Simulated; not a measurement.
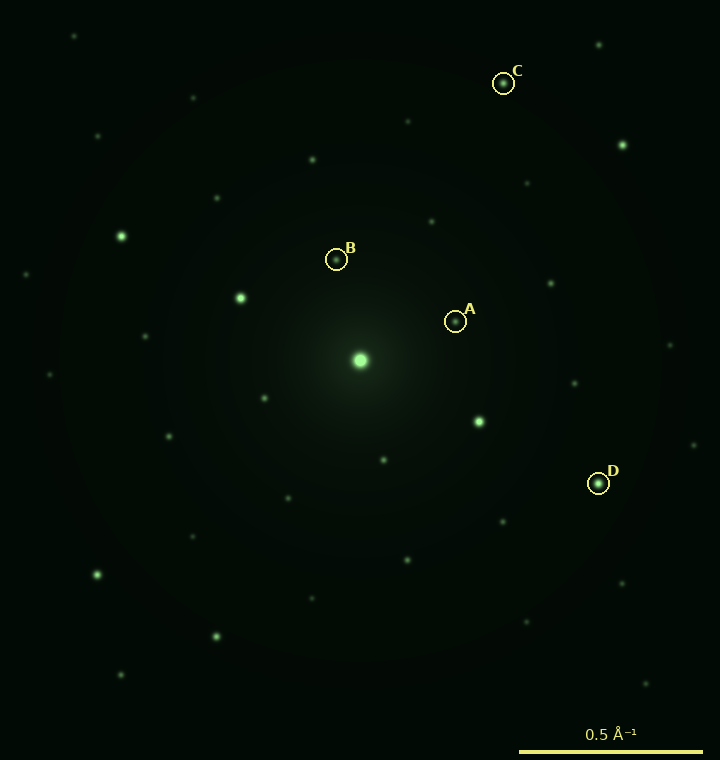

Computed electron diffraction pattern, 200 kV, single scattering only, B = 0.3 Å². The zone axis points towards the electron source and the pattern is seen from the source side.

LuBi2BrO4, space group P4/mmm (No. 123), a = 3.85 Å, c = 9.24 Å. Structure: the end point of a relaxation with DFT, PAW plane waves, r2scan.

Spot A is indexed -1 0 1 and spot B 0 -1 1.

Question: Give hkl for C, D.

Answer: C = 2A + 2B = -2 -2 4 (d = 1.172 Å). D = 2A − 2B = -2 2 0 (d = 1.361 Å).

Question: Which zone axis is this?

Answer: The cross product of A and B is parallel to [111]; every spot obeys hu + kv + lw = 0.

Cost: the run behind this (8 atoms in its input) took 1.9 min (wall time) on 2 threads (processor not recorded). The program was a development build.
